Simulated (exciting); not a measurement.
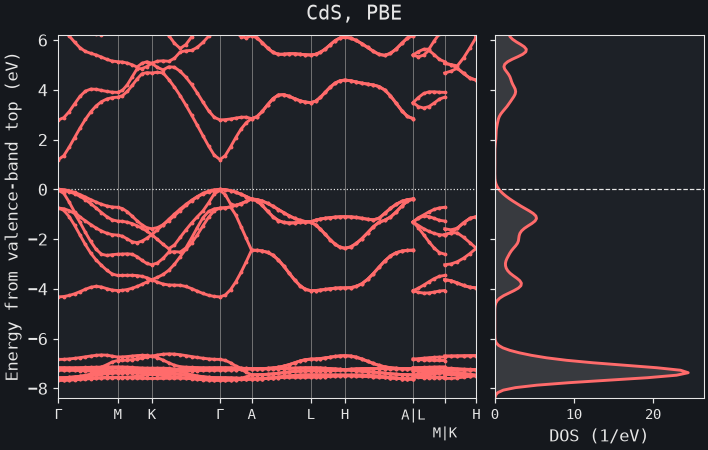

Band structure and density of states. Energies are counted from the top of the valence band. The DOS curve is built from the levels of the k mesh with Gaussians 0.55 eV wide, which also blur the band edges; ripples of that width can come from the mesh.

The material is wurtzite CdS, space group P6_3mc, 4 atoms in the cell; a = 4.150 Å, c = 6.737 Å (hexagonal axes).

Method: PBE, all-electron LAPW+lo, shipped species files, valence relativity iora*, no spin polarisation, no spin-orbit coupling, 7×7×4 k mesh (exciting sodium).

### What does the band structure say about the gap?

A semiconductor. The gap along this path is 1.19 eV and direct: both edges lie at Γ.

### How much do the top valence band and the lowest conduction band disperse along the path?

The top valence band spans 1.6 eV and the lowest conduction band 3.7 eV.

LDA, GGA and most meta-GGA functionals understate gaps.

Time and hardware: the PBE band structure behind this (4 atoms in its input) took 14 min (wall time) on one thread of Arm Neoverse V2. Launch command: `OMP_NUM_THREADS=1 exciting_smp`. The host was shared with other jobs.
